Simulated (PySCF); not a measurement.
# Density-of-states run, with input and output: HfC

- system: HfC (Fm-3m, 2 atoms in the cell)
- method: Kohn-Sham DFT of a periodic cell in Gaussian orbitals, PBE, DZVP-MOLOPT-MGGA/GTH-MGGA (UZH), no spin polarisation (PySCF 2.14.0)

The structure derives from an entry of the Crystallography Open Database. It belongs to a series of runs on one base structure; here: potentials = DZVP-MOLOPT-MGGA/GTH-MGGA (UZH).

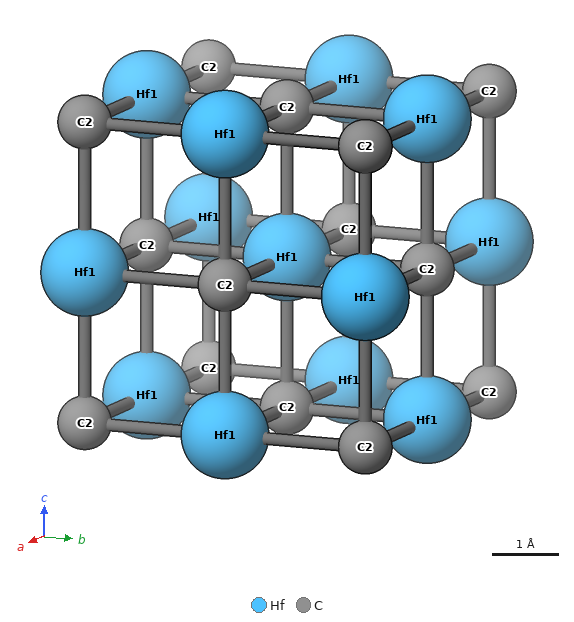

**Figure 1.** The input geometry (ball-and-stick view of the cell 4 times as large as that of the calculation, set on its symmetry axes, seen slightly off an axis; atoms are numbered from 1 in the order of the input).

Key numbers:

```tsv
quantity	value
outcome	converged
space group (tolerance 0.01 Å)	Fm-3m (225)
electrons treated	16
free energy	−1501.9961 eV
total energy	−1501.9961 eV
Fermi energy of the self-consistent step	15.789 eV
gap on the k-point mesh	none (metallic)
hardware	4 threads of AMD EPYC (Zen 3), 192 GiB of memory available, shared host
wall time	4.3 min (CPU time 16 min)
peak memory	0.66 GiB
```

Remarks:

Points of doubt noted for this run: coarse mesh. Spin–orbit coupling is left out, which matters for Hf. The k-point mesh may be coarse for a cell of this size, so the results may not be converged.

Input:
```python
import json
import numpy as np
from pyscf.pbc import gto, scf, dft, df
from pyscf.pbc.tools import pyscf_ase
import spglib
from ase import Atoms
from ase.io import read

conv = read('HfC.cif')
a, x, z = spglib.find_primitive((conv.cell[:], conv.get_scaled_positions(), conv.numbers), symprec=1e-4)
atoms = Atoms(z, cell=a, scaled_positions=x, pbc=True)
cell = pyscf_ase.cell_from_ase(atoms)
cell.basis = {'C': 'DZVP-MOLOPT-MGGA-GTH-q4', 'Hf': 'DZVP-MOLOPT-MGGA-GTH-q12'}
cell.pseudo = {'C': 'GTH-MGGA-q4', 'Hf': 'GTH-MGGA-q12'}
cell.ke_cutoff = 168  # hartree
cell.exp_to_discard = 0.02
cell.precision = 1e-08
cell.max_memory = 5880  # MB
cell.verbose = 4
cell.build()

res = {}
kpts = cell.make_kpts([2, 2, 2])
mf = dft.KRKS(cell, kpts, xc='pbe')
mf = mf.multigrid_numint()
mf = mf.smearing(sigma=0.00183747, method='fermi')  # hartree
mf.conv_tol = 1e-07
mf.max_cycle = 60

atoms.calc = pyscf_ase.PySCF(method=mf)
print('ASE energy = %.8f eV' % atoms.get_potential_energy())
mf = atoms.calc.method_scan
res.update(converged=bool(mf.converged), e_tot=mf.e_tot, nelec=cell.nelectron, nao=cell.nao, mesh=list(map(int, cell.mesh)), a=cell.lattice_vectors().tolist(), coords=cell.atom_coords().tolist(),
           mo_energy=[np.real(x).tolist() for x in mf.mo_energy], mo_occ=[np.real(x).tolist() for x in mf.mo_occ])
res.update(e_free=mf.e_free, e_zero=mf.e_zero)
res.update(kpts=cell.get_scaled_kpts(kpts).tolist())
res['parts'] = {k: float(np.real(v)) for k, v in mf.scf_summary.items() if np.isscalar(v)}
json.dump(res, open('results.json', 'w'))
if not mf.converged:
    raise SystemExit('SCF not converged')

print('levels (eV)')
for i, kp in enumerate(res['kpts'][:40]):
    print('k %7.4f %7.4f %7.4f  ' % tuple(kp), ' '.join('%.3f' % (x * 27.211386) for x in res['mo_energy'][i][:13]))

# Mulliken populations
dm, s = np.asarray(mf.make_rdm1()), np.asarray(mf.get_ovlp())
sites = cell.aoslice_by_atom()[:, 2:]
tot = np.einsum('kij,kji->i', dm, s).real / len(kpts)
res['mulliken'] = [cell.atom_charge(i) - tot[a0:a1].sum() for i, (a0, a1) in enumerate(sites)]
print('Mulliken charges', np.round(res['mulliken'], 5))

# density of states, Gaussians of 0.15 eV
e = np.asarray(mf.mo_energy).real.reshape(1, -1) * 27.211386
ef = mf.get_fermi()
ef = np.max(ef) * 27.211386
x = np.arange(-15, 10.01, 0.1) + round(ef, 1)
dos = np.exp(-((x[:, None, None] - e) / 0.15) ** 2 / 2).sum(-1).T / (0.15 * np.sqrt(2 * np.pi) * len(kpts)) * 2
res.update(dos_e=x.tolist(), dos=dos.tolist())
for a, b in zip(x[::5], dos.T[::5]):
    print('%8.2f' % a, ' '.join('%9.4f' % y for y in b))
res['done'] = True
json.dump(res, open('results.json', 'w'))
```

File HfC.cif:
```
data_HfC
_cell_length_a 4.65000000
_cell_length_b 4.65000000
_cell_length_c 4.65000000
_cell_angle_alpha 90.00000000
_cell_angle_beta 90.00000000
_cell_angle_gamma 90.00000000
_space_group_name_H-M_alt 'Fm-3m'
_space_group_name_Hall '-F 4 2 3'
_space_group_IT_number 225
loop_
_space_group_symop_operation_xyz
'x,y,z'
'-x,-y,-z'
'-y,x,z'
'y,-x,-z'
'-x,-y,z'
'x,y,-z'
'y,-x,z'
'-y,x,-z'
'x,-y,-z'
'-x,y,z'
'-y,-x,-z'
'y,x,z'
'-x,y,-z'
'x,-y,z'
'y,x,-z'
'-y,-x,z'
'z,x,y'
'-z,-x,-y'
'z,-y,x'
'-z,y,-x'
'z,-x,-y'
'-z,x,y'
'z,y,-x'
'-z,-y,x'
'-z,x,-y'
'z,-x,y'
'-z,-y,-x'
'z,y,x'
'-z,-x,y'
'z,x,-y'
'-z,y,x'
'z,-y,-x'
'y,z,x'
'-y,-z,-x'
'x,z,-y'
'-x,-z,y'
'-y,z,-x'
'y,-z,x'
'-x,z,y'
'x,-z,-y'
'-y,-z,x'
'y,z,-x'
'-x,-z,-y'
'x,z,y'
'y,-z,-x'
'-y,z,x'
'x,-z,y'
'-x,z,-y'
'x,y+1/2,z+1/2'
'-x,-y+1/2,-z+1/2'
'-y,x+1/2,z+1/2'
'y,-x+1/2,-z+1/2'
'-x,-y+1/2,z+1/2'
'x,y+1/2,-z+1/2'
'y,-x+1/2,z+1/2'
'-y,x+1/2,-z+1/2'
'x,-y+1/2,-z+1/2'
'-x,y+1/2,z+1/2'
'-y,-x+1/2,-z+1/2'
'y,x+1/2,z+1/2'
'-x,y+1/2,-z+1/2'
'x,-y+1/2,z+1/2'
'y,x+1/2,-z+1/2'
'-y,-x+1/2,z+1/2'
'z,x+1/2,y+1/2'
'-z,-x+1/2,-y+1/2'
'z,-y+1/2,x+1/2'
'-z,y+1/2,-x+1/2'
'z,-x+1/2,-y+1/2'
'-z,x+1/2,y+1/2'
'z,y+1/2,-x+1/2'
'-z,-y+1/2,x+1/2'
'-z,x+1/2,-y+1/2'
'z,-x+1/2,y+1/2'
'-z,-y+1/2,-x+1/2'
'z,y+1/2,x+1/2'
'-z,-x+1/2,y+1/2'
'z,x+1/2,-y+1/2'
'-z,y+1/2,x+1/2'
'z,-y+1/2,-x+1/2'
'y,z+1/2,x+1/2'
'-y,-z+1/2,-x+1/2'
'x,z+1/2,-y+1/2'
'-x,-z+1/2,y+1/2'
'-y,z+1/2,-x+1/2'
'y,-z+1/2,x+1/2'
'-x,z+1/2,y+1/2'
'x,-z+1/2,-y+1/2'
'-y,-z+1/2,x+1/2'
'y,z+1/2,-x+1/2'
'-x,-z+1/2,-y+1/2'
'x,z+1/2,y+1/2'
'y,-z+1/2,-x+1/2'
'-y,z+1/2,x+1/2'
'x,-z+1/2,y+1/2'
'-x,z+1/2,-y+1/2'
'x+1/2,y,z+1/2'
'-x+1/2,-y,-z+1/2'
'-y+1/2,x,z+1/2'
'y+1/2,-x,-z+1/2'
'-x+1/2,-y,z+1/2'
'x+1/2,y,-z+1/2'
'y+1/2,-x,z+1/2'
'-y+1/2,x,-z+1/2'
'x+1/2,-y,-z+1/2'
'-x+1/2,y,z+1/2'
'-y+1/2,-x,-z+1/2'
'y+1/2,x,z+1/2'
'-x+1/2,y,-z+1/2'
'x+1/2,-y,z+1/2'
'y+1/2,x,-z+1/2'
'-y+1/2,-x,z+1/2'
'z+1/2,x,y+1/2'
'-z+1/2,-x,-y+1/2'
'z+1/2,-y,x+1/2'
'-z+1/2,y,-x+1/2'
'z+1/2,-x,-y+1/2'
'-z+1/2,x,y+1/2'
'z+1/2,y,-x+1/2'
'-z+1/2,-y,x+1/2'
'-z+1/2,x,-y+1/2'
'z+1/2,-x,y+1/2'
'-z+1/2,-y,-x+1/2'
'z+1/2,y,x+1/2'
'-z+1/2,-x,y+1/2'
'z+1/2,x,-y+1/2'
'-z+1/2,y,x+1/2'
'z+1/2,-y,-x+1/2'
'y+1/2,z,x+1/2'
'-y+1/2,-z,-x+1/2'
'x+1/2,z,-y+1/2'
'-x+1/2,-z,y+1/2'
'-y+1/2,z,-x+1/2'
'y+1/2,-z,x+1/2'
'-x+1/2,z,y+1/2'
'x+1/2,-z,-y+1/2'
'-y+1/2,-z,x+1/2'
'y+1/2,z,-x+1/2'
'-x+1/2,-z,-y+1/2'
'x+1/2,z,y+1/2'
'y+1/2,-z,-x+1/2'
'-y+1/2,z,x+1/2'
'x+1/2,-z,y+1/2'
'-x+1/2,z,-y+1/2'
'x+1/2,y+1/2,z'
'-x+1/2,-y+1/2,-z'
'-y+1/2,x+1/2,z'
'y+1/2,-x+1/2,-z'
'-x+1/2,-y+1/2,z'
'x+1/2,y+1/2,-z'
'y+1/2,-x+1/2,z'
'-y+1/2,x+1/2,-z'
'x+1/2,-y+1/2,-z'
'-x+1/2,y+1/2,z'
'-y+1/2,-x+1/2,-z'
'y+1/2,x+1/2,z'
'-x+1/2,y+1/2,-z'
'x+1/2,-y+1/2,z'
'y+1/2,x+1/2,-z'
'-y+1/2,-x+1/2,z'
'z+1/2,x+1/2,y'
'-z+1/2,-x+1/2,-y'
'z+1/2,-y+1/2,x'
'-z+1/2,y+1/2,-x'
'z+1/2,-x+1/2,-y'
'-z+1/2,x+1/2,y'
'z+1/2,y+1/2,-x'
'-z+1/2,-y+1/2,x'
'-z+1/2,x+1/2,-y'
'z+1/2,-x+1/2,y'
'-z+1/2,-y+1/2,-x'
'z+1/2,y+1/2,x'
'-z+1/2,-x+1/2,y'
'z+1/2,x+1/2,-y'
'-z+1/2,y+1/2,x'
'z+1/2,-y+1/2,-x'
'y+1/2,z+1/2,x'
'-y+1/2,-z+1/2,-x'
'x+1/2,z+1/2,-y'
'-x+1/2,-z+1/2,y'
'-y+1/2,z+1/2,-x'
'y+1/2,-z+1/2,x'
'-x+1/2,z+1/2,y'
'x+1/2,-z+1/2,-y'
'-y+1/2,-z+1/2,x'
'y+1/2,z+1/2,-x'
'-x+1/2,-z+1/2,-y'
'x+1/2,z+1/2,y'
'y+1/2,-z+1/2,-x'
'-y+1/2,z+1/2,x'
'x+1/2,-z+1/2,y'
'-x+1/2,z+1/2,-y'
loop_
_atom_site_label
_atom_site_type_symbol
_atom_site_symmetry_multiplicity
_atom_site_Wyckoff_symbol
_atom_site_fract_x
_atom_site_fract_y
_atom_site_fract_z
_atom_site_occupancy
Hf1 Hf 4 b 0.5000000000 0.0000000000 0.0000000000 1
C1 C 4 a 0.0000000000 0.0000000000 0.0000000000 1
```

Launch command:
```bash
OMP_NUM_THREADS=4 python -u run.py > log
```

Output:
```
Discarded 0 diffused primitive functions, 0 contracted functions

PySCF version 2.14.0

[INPUT] verbose = 4
[INPUT] num. atoms = 2
[INPUT] num. electrons = 16
[INPUT] charge = 0
[INPUT] spin (= nelec alpha-beta = 2S) = 0
[INPUT] symmetry False subgroup None
[INPUT] Mole.unit = angstrom
[INPUT] Symbol           X                Y                Z      unit          X                Y                Z       unit  Magmom
[INPUT]  1 Hf     2.325000000000   2.325000000000   2.325000000000 AA    4.393613239614   4.393613239614   4.393613239614 Bohr   0.0
[INPUT]  2 C      0.000000000000   0.000000000000   0.000000000000 AA    0.000000000000   0.000000000000   0.000000000000 Bohr   0.0

nuclear repulsion = -47.693791140185
number of shells = 7
number of NR pGTOs = 125
number of NR cGTOs = 39
basis = {'C': 'DZVP-MOLOPT-MGGA-GTH-q4', 'Hf': 'DZVP-MOLOPT-MGGA-GTH-q12'}
ecp = {}
lattice vectors  a1 [0.000000000, 4.393613240, 4.393613240]
                 a2 [4.393613240, 0.000000000, 4.393613240]
                 a3 [4.393613240, 4.393613240, 0.000000000]
dimension = 3
low_dim_ft_type = None
Cell volume = 169.627
exp_to_discard = 0.02
rcut = 31.790877318955268 (nimgs = [7 7 7])
precision = 1e-08
pseudo = {'C': 'GTH-MGGA-q4', 'Hf': 'GTH-MGGA-q12'}
ke_cutoff = 168
    = [39 39 39] mesh (59319 PWs)
Create scanner for <class 'pyscf.pbc.scf.smearing.SmearingKRKS'>
Set new lattice vectors
[[0.    2.325 2.325]
 [2.325 0.    2.325]
 [2.325 2.325 0.   ]]
New geometry
   1 Hf     2.325000000000   2.325000000000   2.325000000000 AA    4.393613239614   4.393613239614   4.393613239614 Bohr
   2 C      0.000000000000   0.000000000000   0.000000000000 AA    0.000000000000   0.000000000000   0.000000000000 Bohr
Discarded 0 diffused primitive functions, 0 contracted functions

******** <class 'pyscf.scf.hf.SmearingKRKS_Scanner'> ********
method = SmearingKRKS_Scanner
initial guess = minao
damping factor = 0
level_shift factor = 0
DIIS = <class 'pyscf.scf.diis.CDIIS'>
diis_start_cycle = 1
diis_space = 8
diis_damp = 0
SCF conv_tol = 1e-07
SCF conv_tol_grad = None
SCF max_cycles = 60
direct_scf = True
direct_scf_tol = 1e-13

******** PBC SCF flags ********
N kpts = 8
Exchange divergence treatment (exxdiv) = ewald
    madelung (= occupied orbital energy shift) = 0.2608822069712282
    Total energy shift due to Ewald probe charge = -1/2 * Nelec*madelung = -2.08705765577
Smearing method = fermi
DF object = <pyscf.pbc.df.fft.FFTDF object>
XC functionals = pbe
small_rho_cutoff = 0
Uniform grid, mesh = [39 39 39]
Set gradient conv threshold to 0.000316228
nelec by numeric integration = 15.999999999997966
init E= -52.4972271847341
    sigma = 0.00183747  Optimized mu = 0.581794494839  entropy = 0.000938516526848
nelec by numeric integration = 15.999999999998673
    Total E(T) = -55.1828120158007  Free energy = -55.1828137402967  E0 = -55.1828128780487
cycle= 1 E= -55.1828120158007  delta_E= -2.69  |g|= 0.586  |ddm|= 15.4
    sigma = 0.00183747  Optimized mu = 0.57960650511  entropy = 0.194793745261
nelec by numeric integration = 15.999999999998522
    Total E(T) = -55.18515660146  Free energy = -55.1855145291231  E0 = -55.1853355652916
cycle= 2 E= -55.18515660146  delta_E= -0.00234  |g|= 0.511  |ddm|= 3.25
    sigma = 0.00183747  Optimized mu = 0.568019256262  entropy = 0.000742594690229
nelec by numeric integration = 15.99999999999874
    Total E(T) = -55.1946318294738  Free energy = -55.1946331939693  E0 = -55.1946325117215
cycle= 3 E= -55.1946318294738  delta_E= -0.00948  |g|= 0.237  |ddm|= 1.33
    sigma = 0.00183747  Optimized mu = 0.5799264421  entropy = 0.00048724732451
nelec by numeric integration = 15.999999999998613
    Total E(T) = -55.1973299133917  Free energy = -55.197330808694  E0 = -55.1973303610428
cycle= 4 E= -55.1973299133917  delta_E= -0.0027  |g|= 0.0128  |ddm|= 0.32
    sigma = 0.00183747  Optimized mu = 0.580218891843  entropy = 0.00050071218985
nelec by numeric integration = 15.999999999998371
    Total E(T) = -55.1973372675076  Free energy = -55.1973381875512  E0 = -55.1973377275294
cycle= 5 E= -55.1973372675076  delta_E= -7.35e-06  |g|= 0.000309  |ddm|= 0.0294
    sigma = 0.00183747  Optimized mu = 0.580229798492  entropy = 0.000501082126545
nelec by numeric integration = 15.99999999999855
    Total E(T) = -55.1973372714083  Free energy = -55.1973381921316  E0 = -55.1973377317699
cycle= 6 E= -55.1973372714083  delta_E= -3.9e-09  |g|= 4.14e-06  |ddm|= 0.000572
    sigma = 0.00183747  Optimized mu = 0.580229346678  entropy = 0.000501067926091
```

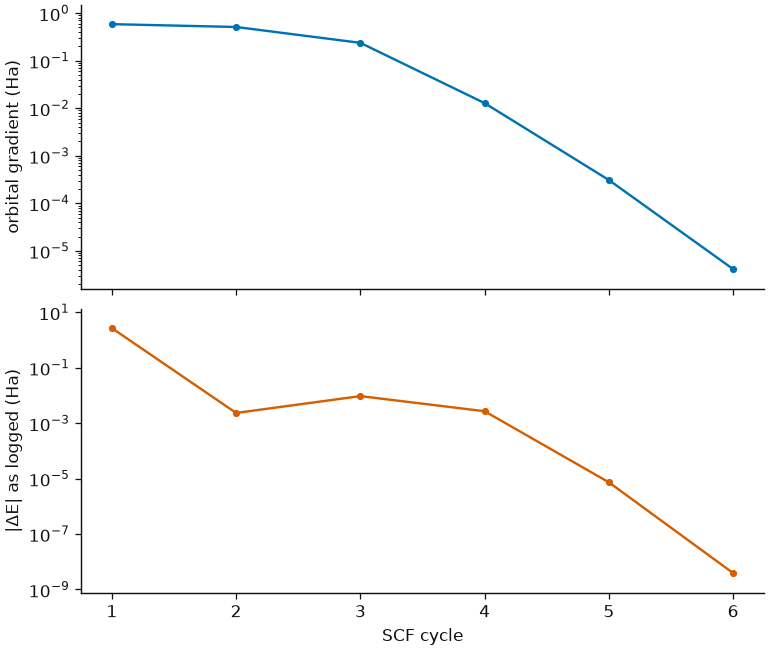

**Figure 2.** Convergence of the self-consistent field: orbital gradient and size of the energy change against the SCF cycle. The residual falls at every step.

```
nelec by numeric integration = 15.999999999998563
    Total E(T) = -55.1973372714332  Free energy = -55.1973381921305  E0 = -55.1973377317818
Extra cycle  E= -55.1973372714332  delta_E= -2.49e-11  |g|= 6.55e-06  |ddm|= 1.63e-05
converged SCF energy = -55.1973372714332
ASE energy = -1501.99605177 eV
levels (eV)
k  0.0000  0.0000  0.0000   -44.311 -13.935 -13.935 -13.935 3.050 16.330 16.330 16.330 16.378 16.378 16.378 18.253 18.253
k  0.0000  0.0000  0.5000   -44.271 -14.607 -14.004 -14.004 6.938 9.055 12.247 12.247 20.116 20.116 20.750 22.201 26.312
k -0.0000  0.5000  0.0000   -44.271 -14.607 -14.004 -14.004 6.938 9.055 12.247 12.247 20.116 20.116 20.750 22.201 26.312
k  0.0000  0.5000  0.5000   -44.257 -14.525 -14.166 -14.166 5.044 12.728 13.332 15.229 15.229 20.072 21.413 21.413 23.230
k  0.5000 -0.0000 -0.0000   -44.271 -14.607 -14.004 -14.004 6.938 9.055 12.247 12.247 20.116 20.116 20.750 22.201 26.312
k  0.5000  0.0000  0.5000   -44.257 -14.525 -14.166 -14.166 5.044 12.728 13.332 15.229 15.229 20.072 21.413 21.413 23.230
k  0.5000  0.5000  0.0000   -44.257 -14.525 -14.166 -14.166 5.044 12.728 13.332 15.229 15.229 20.072 21.413 21.413 23.230
k  0.5000  0.5000  0.5000   -44.271 -14.607 -14.004 -14.004 6.938 9.055 12.247 12.247 20.116 20.116 20.750 22.201 26.312
Mulliken charges [ 0.43413 -0.43413]
    0.20    0.0000
    0.70    0.0000
    1.20    0.0000
    1.70    0.0000
    2.20    0.0000
    2.70    0.0436
    3.20    0.4038
    3.70    0.0001
    4.20    0.0000
    4.70    0.1440
    5.20    1.1607
    5.70    0.0001
    6.20    0.0000
    6.70    0.7545
    7.20    0.5793
    7.70    0.0000
    8.20    0.0000
    8.70    0.1604
    9.20    1.6722
    9.70    0.0003
   10.20    0.0000
   10.70    0.0000
   11.20    0.0000
   11.70    0.0069
   12.20    5.0692
   12.70    2.0163
   13.20    1.3661
   13.70    0.0988
   14.20    0.0000
   14.70    0.0079
   15.20    3.9149
   15.70    0.0293
   16.20    2.3575
   16.70    0.2937
   17.20    0.0000
   17.70    0.0015
   18.20    1.2507
   18.70    0.0155
   19.20    0.0000
   19.70    0.2062
   20.20    5.9351
   20.70    2.5211
   21.20    1.4905
   21.70    0.6466
   22.20    2.7361
   22.70    0.3173
   23.20    1.9556
   23.70    0.0161
   24.20    1.7813
   24.70    0.0336
   25.20    0.0000
```

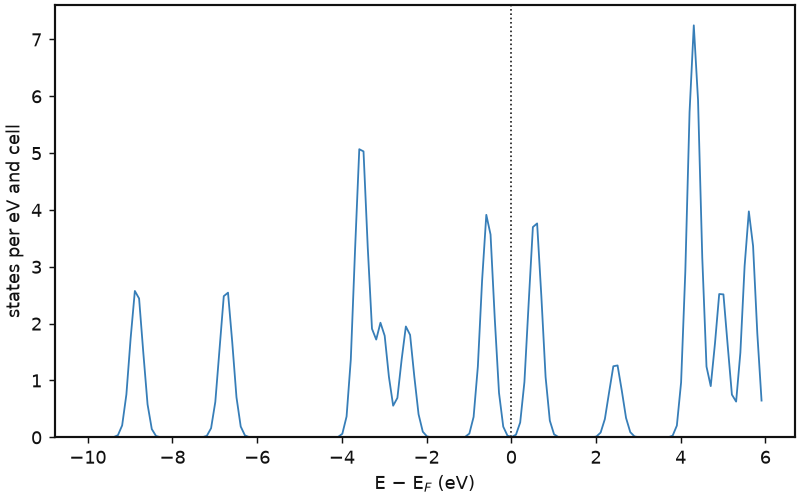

**Figure 3.** Density of states from the levels on the mesh of the run, whose fine structure reflects that mesh, with energies from the Fermi level of the run. At the top of the window the curve may fall because the computed bands end.
